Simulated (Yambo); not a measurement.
# KNbO3 (Pm-3m) in Yambo: further runs

The runs below take KNbO3 through optical spectrum, with PBEsol.

Everything below comes from runs of Yambo 5.3.0. Logs are shortened: lines on timing, memory, paths and dates and some standing lists are left out, and cuts for length are marked.

## Step 1: The crystal as given

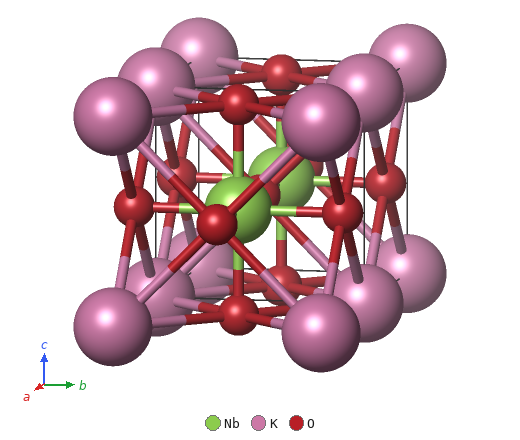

The structure, seen slightly off an axis (niobium green, potassium pink, oxygen red).

Measurements of this composition are mostly on another form, of space group No. 38.

## Step 2: Optical spectrum, PBEsol

Contents of optics0.in:

```
optics
chi
Chimod= "IP"
% BndsRnXd
 1 | 40 |
%
% LongDrXd
 0 | 1 | 0 |
%
% QpntsRXd
 1 | 1 |
%
% EnRngeXd
 0 | 20 | eV
%
% DmRngeXd
 0.05 | 0.05 | eV
%
ETStpsXd= 300
```

Contents of scf.in:

```
&CONTROL
  calculation = 'scf'
  prefix = 'pwscf'
  outdir = './tmp'
  pseudo_dir = './pseudo'
/
&SYSTEM
  ibrav = 0
  A = 4.02918278
  nat = 5
  ntyp = 3
  ecutwfc = 59
  nbnd = 28
  occupations = 'smearing'
  smearing = 'fd'
  degauss = 0.00367493
  force_symmorphic = .true.
/
&ELECTRONS
  conv_thr = 1d-09
  electron_maxstep = 120
  mixing_beta = 0.5
/
ATOMIC_SPECIES
Nb    92.9064 Nb.upf
K     39.0983 K.upf
O     15.9990 O.upf
CELL_PARAMETERS alat
   1.0000000000    0.0000000000    0.0000000000
   0.0000000000    1.0000000000    0.0000000000
   0.0000000000    0.0000000000    1.0000000000
ATOMIC_POSITIONS alat
Nb     0.5000000000    0.5000000000    0.5000000000
K      0.0000000000    0.0000000000    0.0000000000
O      0.5000000000    0.5000000000    0.0000000000
O      0.5000000000    0.0000000000    0.5000000000
O      0.0000000000    0.5000000000    0.5000000000
K_POINTS automatic
6 6 6 0 0 0
```

Contents of nscf.in:

```
&CONTROL
  calculation = 'nscf'
  prefix = 'pwscf'
  outdir = './tmp'
  pseudo_dir = './pseudo'
/
&SYSTEM
  ibrav = 0
  A = 4.02918278
  nat = 5
  ntyp = 3
  ecutwfc = 59
  nbnd = 40
  occupations = 'fixed'
  force_symmorphic = .true.
/
&ELECTRONS
  conv_thr = 1d-08
  diago_full_acc = .true.
  diago_thr_init = 1d-06
/
ATOMIC_SPECIES
Nb    92.9064 Nb.upf
K     39.0983 K.upf
O     15.9990 O.upf
CELL_PARAMETERS alat
   1.0000000000    0.0000000000    0.0000000000
   0.0000000000    1.0000000000    0.0000000000
   0.0000000000    0.0000000000    1.0000000000
ATOMIC_POSITIONS alat
Nb     0.5000000000    0.5000000000    0.5000000000
K      0.0000000000    0.0000000000    0.0000000000
O      0.5000000000    0.5000000000    0.0000000000
O      0.5000000000    0.0000000000    0.5000000000
O      0.0000000000    0.5000000000    0.5000000000
K_POINTS automatic
6 6 6 0 0 0
```

Potentials or basis: PseudoDojo 0.4.1 SR PBEsol standard.

Command:

```
OMP_NUM_THREADS=1 pw.x -in scf.in > scf.out
OMP_NUM_THREADS=1 pw.x -in nscf.in > nscf.out
cd tmp/pwscf.save; p2y; mv SAVE ../..; cd ../..
OMP_NUM_THREADS=1 yambo
OMP_NUM_THREADS=1 yambo -F optics0.in -J optics0 -C optics0_out
```

Yambo's report:

```text
[... sections 02.01 to 02.04 as in the set-up run ...]

  [02.05] Energies & Occupations
  ==============================

  [X] === General ===
  [X] Electronic Temperature                        :  0.000000  0.000000 [eV K]
  [X] Bosonic    Temperature                        :  0.000000  0.000000 [eV K]
  [X] Finite Temperature mode                       : no
  [X] El. density                                   :  0.61152E+24 [cm-3]
  [X] Fermi Level                                   :  8.095348 [eV]

  [X] === Gaps and Widths ===
  [X] Conduction Band Min                           :  1.464619 [eV]
  [X] Valence Band Max                              :  0.000000 [eV]
  [X] Filled Bands                                  :  20
  [X] Empty Bands                                   :   21   40
  [X] Direct Gap                                    :  2.132267 [eV]
  [X] Direct Gap localized at k                     :  1
  [X] Indirect Gap                                  :  1.464619 [eV]
  [X] Indirect Gap between kpts                     :  20   1
  [X] Last valence band width                       :  0.920477 [eV]
  [X] 1st conduction band width                     :  3.747866 [eV]

 [03] Transferred momenta grid and indexing
 ==========================================

 IBZ Q-points                                      :  20
 BZ  Q-points                                      :  216

 K/Q-points units:
 rlu = crystal or reduced units; cc = cartesian coordinates; iku = interal k-units

 Q [ 1]         [rlu]:  0.000000  0.000000  0.000000
 Q [ 2]         [rlu]:  0.000000  0.000000  0.166667
 Q [ 3]         [rlu]:  0.000000  0.000000  0.333333
 Q [ 4]         [rlu]:  0.000000  0.000000 -0.500000
 Q [ 5]         [rlu]:  0.000000  0.166667  0.166667
 Q [ 6]         [rlu]:  0.000000  0.166667  0.333333
 Q [ 7]         [rlu]:  0.000000  0.166667 -0.500000
 Q [ 8]         [rlu]:  0.000000  0.333333  0.333333
 Q [ 9]         [rlu]:  0.000000  0.333333 -0.500000
 Q [10]         [rlu]:  0.000000 -0.500000 -0.500000
 Q [11]         [rlu]:  0.166667  0.166667  0.166667
 Q [12]         [rlu]:  0.166667  0.166667  0.333333
 Q [13]         [rlu]:  0.166667  0.166667 -0.500000
 Q [14]         [rlu]:  0.166667  0.333333  0.333333
 Q [15]         [rlu]:  0.166667  0.333333 -0.500000
 Q [16]         [rlu]:  0.166667 -0.500000 -0.500000
 Q [17]         [rlu]:  0.333333  0.333333  0.333333
 Q [18]         [rlu]:  0.333333  0.333333 -0.500000
 Q [19]         [rlu]:  0.333333 -0.500000 -0.500000
 Q [20]         [rlu]: -0.500000 -0.500000 -0.500000

 [04] Dipoles
 ============

  [04.01] Setup: observables and procedures
  =========================================

  [WARNING] [x,Vnl] slows the Dipoles computation. To neglect it rename the ns.kb_pp file
  [WF-Oscillators/G space/Transverse up loader] Normalization (few states)  min/max  :  0.36196E-17   1.0000

  [WR./optics0//ndb.dipoles]------------------------------------------------------
   Brillouin Zone Q/K grids (IBZ/BZ)                :   20  216   20  216
   RL vectors                                       :   4337 [WF]
   Fragmentation                                    : yes
   Electronic Temperature                           :  0.000000 [K]
   Bosonic    Temperature                           :  0.000000 [K]
   DIP band range                                   :    1   40
   DIP band range limits                            :  20  21
   DIP e/h energy range                             : -1.000000 -1.000000 [eV]
   RL vectors in the sum                            :   4337
   [r,Vnl] included                                 : yes
   Bands ordered                                    : yes
   Direct v evaluation                              : no
   Approach used                                    : G-space v
   Dipoles computed                                 : R V P [G-space]
   Wavefunctions                                    : Perdew, Burke & Ernzerhof SOL(X)+Perdew, Burke & Ernzerhof SOL(C)

  [WARNING] [r,Vnl^pseudo] included in position and velocity dipoles.

  [WARNING] In case H contains other non local terms, these are neglected

 [05] Optics
 ===========

 [X-CG] R(p) Tot o/o(of R):    5744   86400     100
```

It took 53 s on 1 thread of Arm Neoverse V2, shared host; peak memory 0.24 GiB.

What came out:

```
Band gap on the k mesh                         : 1.46 eV, indirect (least direct gap 2.13 eV)
Electronic dielectric constant along the field : 6.74
```

Dielectric function (along the field direction of the input):
```
energy (eV)  real part  imaginary part
       0.27       6.76            0.06
       0.94       7.09            0.08
       1.61       8.17            0.18
       2.27       9.38            8.00
       2.94       8.22            3.04
       3.61      -3.32           14.60
       4.35       7.56            2.46
       5.02      -1.42            7.38
       5.69       1.28            1.26
       6.35       2.06            0.52
       7.02       0.67            9.78
       7.69       3.75            6.04
       8.43       1.65            1.63
       9.10       1.25            3.27
       9.77       0.07            5.22
      10.43       0.29            1.87
      11.10       0.59            1.78
      11.77       0.85            2.03
      12.51       0.16            1.90
      13.18       0.06            2.49
      13.85       0.38            2.49
      14.52       0.25            0.77
      15.18       0.88            1.14
      15.85       0.98            0.55
      16.59       1.26            0.78
      17.26       1.60            0.97
      17.93       1.48            1.31
      18.60       1.60            1.35
      19.26       2.48            1.65
      20.00       1.21            2.57
```

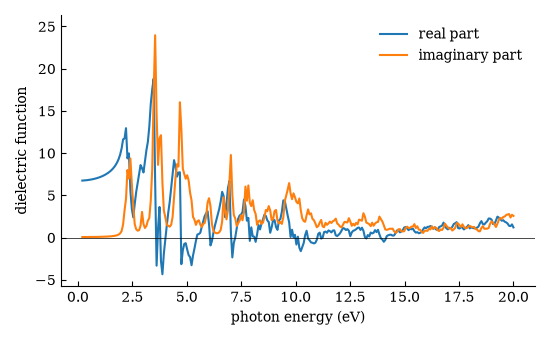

The dielectric function.

Caveat: spectra need much finer meshes, so this one isn't converged; independent-particle spectra lack excitons. A k mesh can miss the band edges.

## Step 3: Optical spectrum, PBEsol

Contents of optics1.in:

```
optics
chi
Chimod= "HARTREE"
% BndsRnXd
 1 | 40 |
%
NGsBlkXd= 1 Ry
% LongDrXd
 0 | 1 | 0 |
%
% QpntsRXd
 1 | 1 |
%
% EnRngeXd
 0 | 15 | eV
%
% DmRngeXd
 0.1 | 0.1 | eV
%
ETStpsXd= 150
```

scf.in is that of step 2.

nscf.in is that of step 2.

Potentials or basis: PseudoDojo 0.4.1 SR PBEsol standard.

Command:

```
OMP_NUM_THREADS=1 pw.x -in scf.in > scf.out
OMP_NUM_THREADS=1 pw.x -in nscf.in > nscf.out
cd tmp/pwscf.save; p2y; mv SAVE ../..; cd ../..
OMP_NUM_THREADS=1 yambo
OMP_NUM_THREADS=1 yambo -F optics1.in -J optics1 -C optics1_out
```

Yambo's report:

```text
[... sections 02.01 to 02.04 as in the set-up run ...]

  [02.05] Energies & Occupations
  ==============================

  [X] === General ===
  [X] Electronic Temperature                        :  0.000000  0.000000 [eV K]
  [X] Bosonic    Temperature                        :  0.000000  0.000000 [eV K]
  [X] Finite Temperature mode                       : no
  [X] El. density                                   :  0.61152E+24 [cm-3]
  [X] Fermi Level                                   :  8.095348 [eV]

  [X] === Gaps and Widths ===
  [X] Conduction Band Min                           :  1.464619 [eV]
  [X] Valence Band Max                              :  0.000000 [eV]
  [X] Filled Bands                                  :  20
  [X] Empty Bands                                   :   21   40
  [X] Direct Gap                                    :  2.132267 [eV]
  [X] Direct Gap localized at k                     :  1
  [X] Indirect Gap                                  :  1.464619 [eV]
  [X] Indirect Gap between kpts                     :  20   1
  [X] Last valence band width                       :  0.920477 [eV]
  [X] 1st conduction band width                     :  3.747866 [eV]

 [03] Transferred momenta grid and indexing
 ==========================================

 IBZ Q-points                                      :  20
 BZ  Q-points                                      :  216

 K/Q-points units:
 rlu = crystal or reduced units; cc = cartesian coordinates; iku = interal k-units

 Q [ 1]         [rlu]:  0.000000  0.000000  0.000000
 Q [ 2]         [rlu]:  0.000000  0.000000  0.166667
 Q [ 3]         [rlu]:  0.000000  0.000000  0.333333
 Q [ 4]         [rlu]:  0.000000  0.000000 -0.500000
 Q [ 5]         [rlu]:  0.000000  0.166667  0.166667
 Q [ 6]         [rlu]:  0.000000  0.166667  0.333333
 Q [ 7]         [rlu]:  0.000000  0.166667 -0.500000
 Q [ 8]         [rlu]:  0.000000  0.333333  0.333333
 Q [ 9]         [rlu]:  0.000000  0.333333 -0.500000
 Q [10]         [rlu]:  0.000000 -0.500000 -0.500000
 Q [11]         [rlu]:  0.166667  0.166667  0.166667
 Q [12]         [rlu]:  0.166667  0.166667  0.333333
 Q [13]         [rlu]:  0.166667  0.166667 -0.500000
 Q [14]         [rlu]:  0.166667  0.333333  0.333333
 Q [15]         [rlu]:  0.166667  0.333333 -0.500000
 Q [16]         [rlu]:  0.166667 -0.500000 -0.500000
 Q [17]         [rlu]:  0.333333  0.333333  0.333333
 Q [18]         [rlu]:  0.333333  0.333333 -0.500000
 Q [19]         [rlu]:  0.333333 -0.500000 -0.500000
 Q [20]         [rlu]: -0.500000 -0.500000 -0.500000

 [04] Dipoles
 ============

  [04.01] Setup: observables and procedures
  =========================================

  [WARNING] [x,Vnl] slows the Dipoles computation. To neglect it rename the ns.kb_pp file
  [WF-Oscillators/G space/Transverse up loader] Normalization (few states)  min/max  :  0.36196E-17   1.0000

  [WR./optics1//ndb.dipoles]------------------------------------------------------
   Brillouin Zone Q/K grids (IBZ/BZ)                :   20  216   20  216
   RL vectors                                       :   4337 [WF]
   Fragmentation                                    : yes
   Electronic Temperature                           :  0.000000 [K]
   Bosonic    Temperature                           :  0.000000 [K]
   DIP band range                                   :    1   40
   DIP band range limits                            :  20  21
   DIP e/h energy range                             : -1.000000 -1.000000 [eV]
   RL vectors in the sum                            :   4337
   [r,Vnl] included                                 : yes
   Bands ordered                                    : yes
   Direct v evaluation                              : no
   Approach used                                    : G-space v
   Dipoles computed                                 : R V P [G-space]
   Wavefunctions                                    : Perdew, Burke & Ernzerhof SOL(X)+Perdew, Burke & Ernzerhof SOL(C)

  [WARNING] [r,Vnl^pseudo] included in position and velocity dipoles.

  [WARNING] In case H contains other non local terms, these are neglected

 [05] Optics
 ===========

 [X-CG] R(p) Tot o/o(of R):    5744   86400     100
```

Wall time 55 s (1 thread of Arm Neoverse V2, shared host); peak memory 0.35 GiB.

Results:

```yaml
Band_gap_on_the_k_mesh: 1.46 eV, indirect (least direct gap 2.13 eV)
Electronic_dielectric_constant_along_the_field: 6.70
Electronic_dielectric_constant_along_the_field_independent_particles: 6.73
```

Dielectric function (along the field direction of the input):
| energy (eV) | real part | imaginary part |
| --- | --- | --- |
| 0.30 | 6.74 | 0.13 |
| 0.60 | 6.84 | 0.14 |
| 1.01 | 7.11 | 0.17 |
| 1.41 | 7.64 | 0.25 |
| 1.71 | 8.40 | 0.42 |
| 2.11 | 10.78 | 2.64 |
| 2.52 | 4.42 | 4.58 |
| 2.92 | 8.01 | 2.14 |
| 3.22 | 10.79 | 2.61 |
| 3.62 | 3.33 | 13.12 |
| 4.03 | 0.81 | 3.43 |
| 4.43 | 7.61 | 4.99 |
| 4.73 | 3.23 | 11.95 |
| 5.13 | -1.66 | 6.89 |
| 5.54 | 0.17 | 2.72 |
| 5.94 | 1.99 | 3.61 |
| 6.24 | 0.69 | 1.44 |
| 6.64 | 4.24 | 2.81 |
| 7.05 | 0.62 | 6.55 |
| 7.45 | 2.26 | 2.56 |
| 7.75 | 2.05 | 4.76 |
| 8.15 | -0.07 | 2.94 |
| 8.56 | 1.97 | 2.46 |
| 8.96 | 1.48 | 2.57 |
| 9.26 | 1.90 | 2.16 |
| 9.66 | 1.86 | 5.28 |
| 10.07 | -0.56 | 4.07 |
| 10.47 | 0.01 | 2.47 |
| 10.77 | -0.67 | 2.27 |
| 11.17 | -0.07 | 1.74 |
| 11.58 | 0.42 | 1.72 |
| 11.98 | 0.26 | 1.48 |
| 12.28 | 0.70 | 1.58 |
| 12.68 | 0.69 | 1.41 |
| 13.09 | 0.93 | 2.03 |
| 13.49 | 0.53 | 1.61 |
| 13.79 | 0.68 | 1.94 |
| 14.19 | 0.08 | 1.17 |
| 14.60 | 0.47 | 0.80 |
| 15.00 | 0.97 | 0.96 |

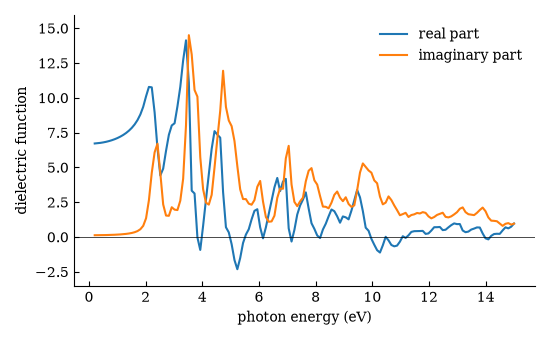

The dielectric function.

Caveat: spectra need much finer meshes, so this one isn't converged; these spectra lack excitons. A k mesh can miss the band edges.

[end of part 1 of 2]
